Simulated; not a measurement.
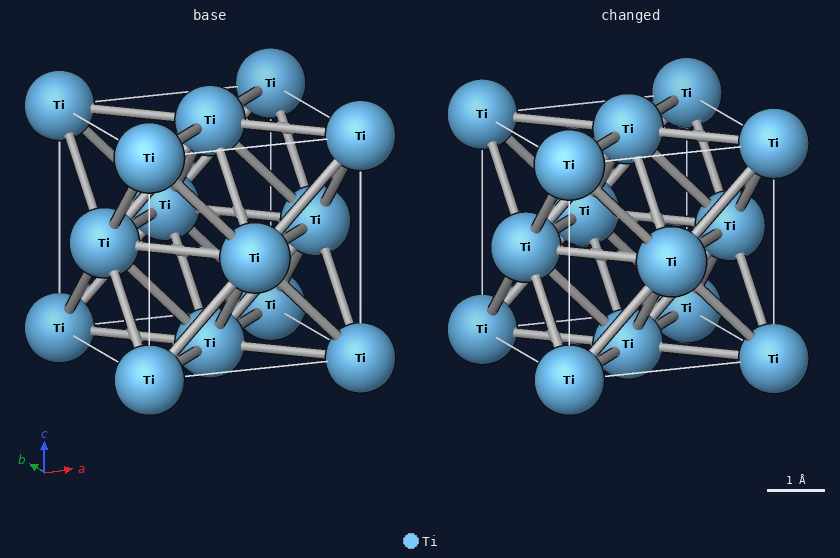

Left: a symmetric starting cell of Ti. Right: the same structure after one change, at the same scale. Style: ball-and-stick. Shown: the conventional cell (4 times the calculation's cell), slightly off an axis. Lengths and directions refer to the drawn axes.

Theory: DFT PBEsol, scalar-relativistic, plane waves, PAW. Set-up: plane-wave cutoff 420 eV; k-point mesh 18 × 18 × 18; occupations gaussian; smearing width 0.1 eV; no spin polarisation.

### Which change leads from the left to the right?

All lengths are scaled by −3.2 % (volume −9.2 %), the atoms keeping their fractional coordinates. No relaxation follows. The starting cell wasn't computed here and needn't be at equilibrium, so pressure and forces aren't due to the change alone.

### How do the computed properties respond?

The pressure is 12.5 GPa (not all of it need come from the change, since the unchanged cell can be under pressure at this level too). All forces vanish by symmetry. Some distances before and after: Ti–Ti 2.871 → 2.780 Å. The space group stays Fm-3m (No. 225).

Cost: the PBEsol single point behind this needed 3.9 s of wall time on one thread (processor not recorded). Command: `dft run input.yaml --threads 1 --pin off --max-ram 1331MiB --backend cpu --events-out ev --progress --plain --runs-dir out`. The program was a development build.
